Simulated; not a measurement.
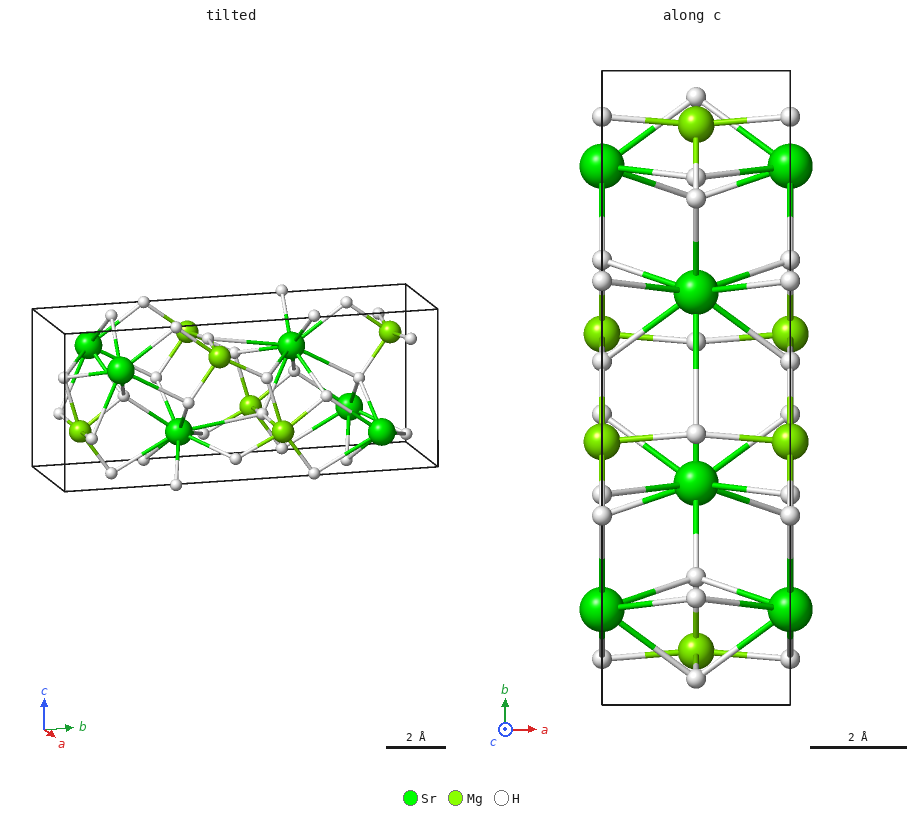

The image is a ball-and-stick drawing of a crystal, viewed slightly off an axis and along the c axis. The wireframe shows the conventional unit cell.

Size of the cell: a = 3.938 Å, b = 13.279 Å, c = 5.527 Å, α = 90.00°, β = 90.00°, γ = 90.00°.

**Formula?**

SrMgH4. The cell holds 4 Sr, 4 Mg, 16 H, counting shared atoms by their share.

**Identify the Bravais lattice.**

Base-centred orthorhombic.

Its origin is a structure listed in the Materials Project. Relaxation method: DFT, PBEsol, plane waves, PAW.

Time and hardware: a run of the PBEsol relaxation behind this took 29 s of wall time on 4 threads of Arm Neoverse V1. Shared host; development build.
